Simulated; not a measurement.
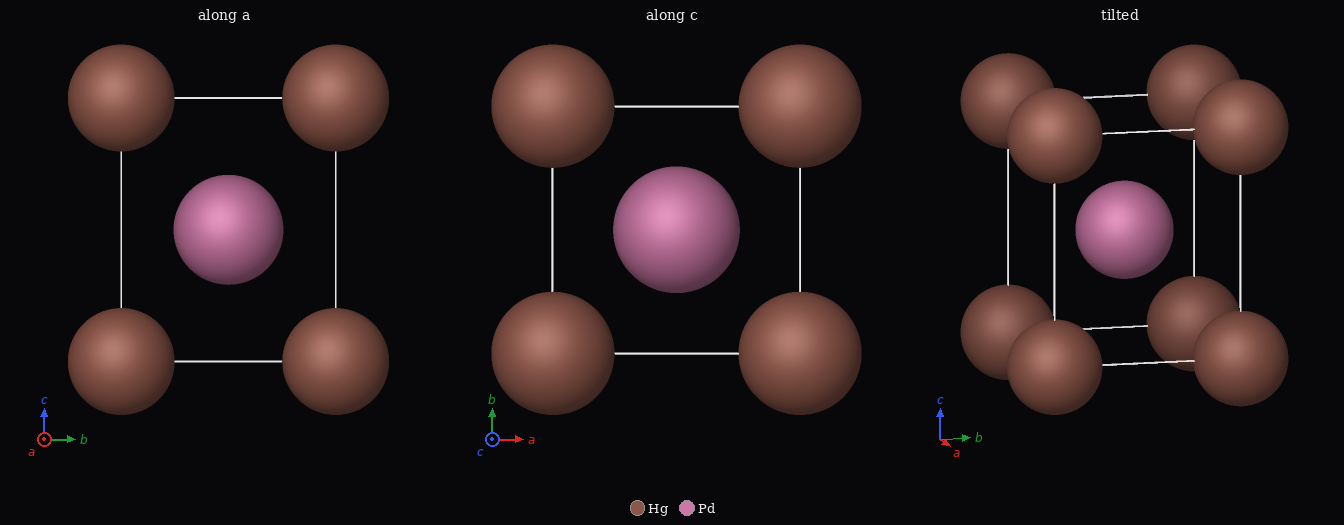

We look at a spheres-only model of the crystal along the a axis, along the c axis and slightly off an axis. The lines enclose the conventional unit cell; boundary atoms appear with their images.

The cell is given by a = 2.992 Å, b = 2.992 Å, c = 3.675 Å, α = 90.00°, β = 90.00°, γ = 90.00°.

What ratio of elements does the structure have?

HgPd. The cell holds 1 Hg, 1 Pd, counting shared atoms by their share.

Identify the space group.

P4/mmm (No. 123), with Hg on 1a and Pd on 1d.

What is this structure type called?

CuAu (L1₀) type.

It goes back to a structure as deposited in the Crystallography Open Database. This is the structure after a relaxation with DFT LDA, scalar-relativistic, plane waves, PAW.

Time and hardware: a run of the LDA cell relaxation behind this (2 atoms in its input) took 37 s on one thread of Arm Neoverse V2, with a peak memory of 0.43 GiB. The host was shared, and the program was a development build.
